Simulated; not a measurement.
Consider this structure.

```
Cs H Se O
1.0
    11.08854    0.00000    0.00000
     0.00000    6.51247    0.00000
    -3.22641    0.00000    8.05882
Cs H Se O
6 2 4 16
Direct
  0.80203 0.00000 0.39005
  0.19797 0.00000 0.60995
  0.00000 0.00000 0.00000
  0.30203 0.50000 0.39005
  0.69797 0.50000 0.60995
  0.50000 0.50000 0.00000
  0.50000 0.00000 0.00000
  0.00000 0.50000 0.00000
  0.57107 0.00000 0.76590
  0.42893 0.00000 0.23410
  0.07107 0.50000 0.76590
  0.92893 0.50000 0.23410
  0.71292 0.00000 0.74239
  0.28708 0.00000 0.25761
  0.60301 0.00000 0.97786
  0.39699 0.00000 0.02214
  0.48510 0.78771 0.69065
  0.51490 0.78771 0.30935
  0.51490 0.21229 0.30935
  0.48510 0.21229 0.69065
  0.21292 0.50000 0.74239
  0.78708 0.50000 0.25761
  0.10301 0.50000 0.97786
  0.89699 0.50000 0.02214
  0.98510 0.28771 0.69065
  0.01490 0.28771 0.30935
  0.01490 0.71229 0.30935
  0.98510 0.71229 0.69065
```

Work out the structure from the coordinates.

Answer. The structure is one of Cs₃HSe₂O₈. The symmetry is that of C2/m (No. 12), on a base-centred monoclinic lattice. The cell has 28 atoms, namely 6 Cs, 2 H, 4 Se, 16 O.

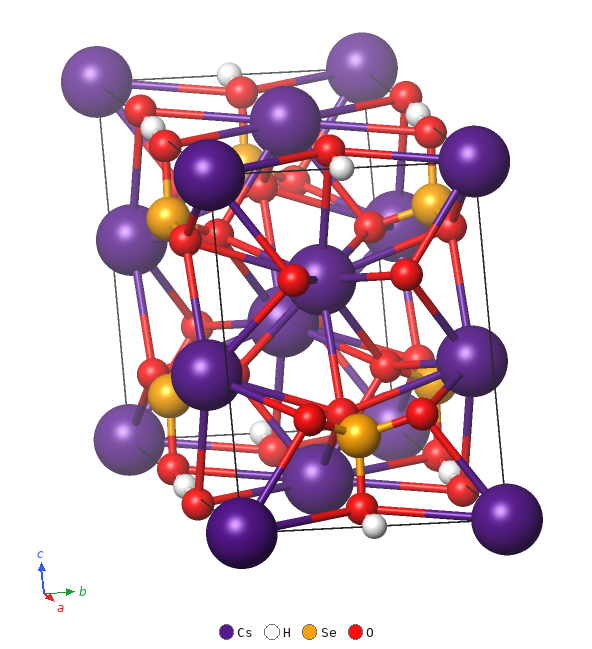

Drawn in the ball-and-stick manner and seen slightly off an axis. One conventional unit cell is outlined, and atoms on its boundary appear in each equivalent place. Colours: caesium purple, hydrogen white, selenium orange, oxygen red.

It goes back to a structure listed in the Materials Project. Earlier steps of the study may have refined or changed the cell and positions. A calculation with the program used it as input.

The run behind this (14 atoms in its input) took 31 s (wall time) on one thread of Arm Neoverse V2. Launch command: `dft run input.yaml --threads 1 --pin off --max-ram 2560MiB --backend cpu --events-out ev --progress --plain --runs-dir out`. The host was shared, so the time is rough. The program was a development build.
